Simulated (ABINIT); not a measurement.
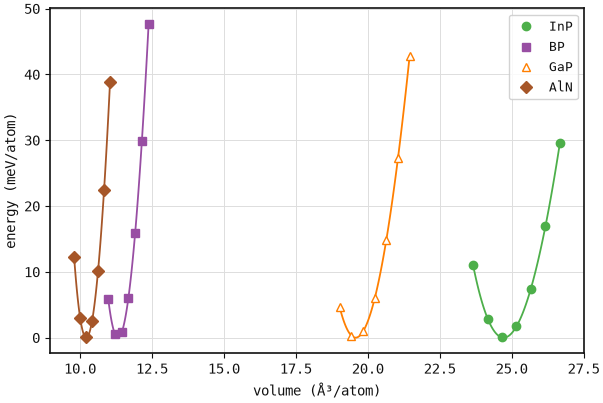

Method: plane-wave DFT, no spin polarisation; energies at scaled volumes of the given cell, shape and fractions fixed, counted from the fit's minimum, third-order Birch-Murnaghan fit (ABINIT 10.8.3). Level: LDA-VWN.

occupations Fermi–Dirac; smearing width 0.05 eV; potentials JTH PAW LDA v2.0.

Caption: Energy against volume, with one curve for each compound, for AlN, BP, GaP and InP (all in space group F-43m (No. 216)).

Settings that differ: InP: wave cutoff 544 eV, k mesh 8×8×8; BP: wave cutoff 544 eV, k mesh 10×10×10; GaP: wave cutoff 544 eV, k mesh 8×8×8; AlN: wave cutoff 680 eV, k mesh 10×10×10.

The fitted equilibrium volumes, smallest first, are AlN 10.216, BP 11.319, GaP 19.576, InP 24.722 Å³/atom. The fitted bulk moduli, smallest first, are InP 71.0, GaP 90.1, BP 176.4, AlN 210.5 GPa.

Caveats: pressures at fixed basis lie under the slope of the energies; the cutoff is too low for a sound stress, which is left out (InP, AlN).

Run times: 4 timed runs behind this (LDA-VWN equation of state; inputs of 2 atoms) took 37 to 80 s of wall time each, on one thread of Arm Neoverse V1 or Arm Neoverse V2. Launch command: `abinit run.abi > log 2>&1`. The hosts were shared with other jobs.
